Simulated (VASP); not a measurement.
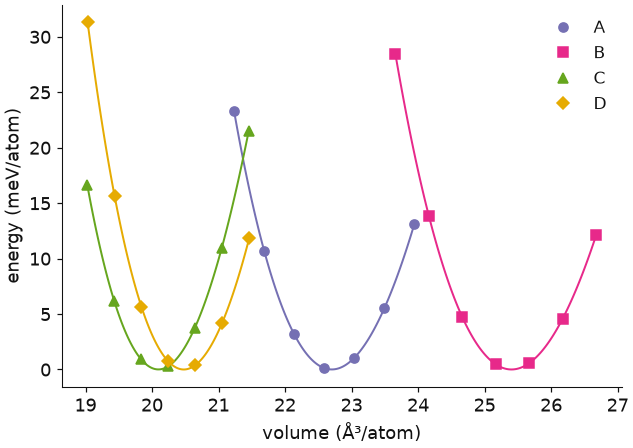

The figure shows the energy against volume, with one curve for each compound, for AlP, GaAs, GaP and InP (all in space group F-43m (No. 216)). The labels are replaced by letters.

Calculation (VASP 6.6.1): plane-wave DFT, no spin polarisation; energies at scaled volumes of the given cell, shape and fractions fixed, counted from the fit's minimum, third-order Birch-Murnaghan fit. Level: PBEsol.

- k mesh: 8×8×8
- occupations: Fermi–Dirac
- smearing width: 0.05 eV
- potentials: VASP PAW PBE potentials, recommended
- wave cutoff: 520 eV

Question: Which letter stands for which compound?

Answer: A: GaAs; B: InP; C: GaP; D: AlP.

Time and hardware: 31 timed runs behind this took 5.5 s to 3.8 min of wall time each (median 28 s), on one MPI rank of various AMD EPYC and Intel Xeon processors. Shared hosts.
